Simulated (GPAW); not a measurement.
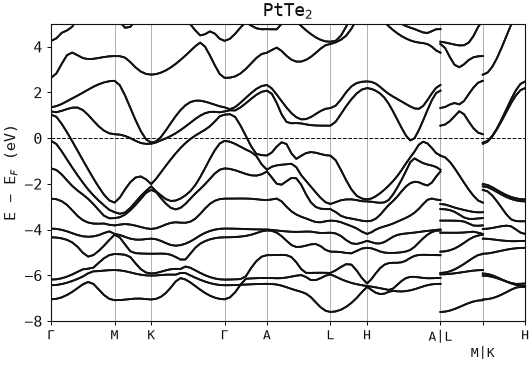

Band structure. Energies are counted from the Fermi level.

Question: What lattice type does the k path imply?

Answer: A hexagonal (primitive) lattice: the path Γ–M–K–Γ–A–L–H–A|L–M|K–H runs through the special points of its Brillouin zone.

System: CdI2-type PtTe2, space group P-3m1 (No. 164), 3 atoms in the cell; a = 4.010 Å, c = 5.201 Å (hexagonal axes).

GPAW; SOGGA, PAW data sets generated in the run's folder for this functional, spin-orbit coupling, no magnetisation, 6×6×4 k mesh, 600 eV cutoff, Fermi-Dirac smearing of 0.05 eV.

Question: Is there a gap at the Fermi level?

Answer: A metal: bands cross the Fermi level along this path.

Question: Which levels at A lie nearest to the Fermi level?

Answer: At A the nearest levels lie 0.76 eV below and 2.08 eV above the Fermi level.

Spin-orbit coupling was added after a scalar SCF, so levels and gaps hold it while energy, forces, pressure and moments don't. This program's spin-orbit splittings come out too wide for heavy elements. The k mesh is thin for a metal, so its Fermi level is uncertain by some hundredths of an eV. The cell is at 3 GPa in this functional. Bands are joined in order of energy, so crossings between the computed points show as kinks or gaps.

The SOGGA band structure behind this (3 atoms in its input) took 92 s on one thread of Intel Xeon at 2.6 GHz (Ice Lake). The host was shared, so the time is rough.
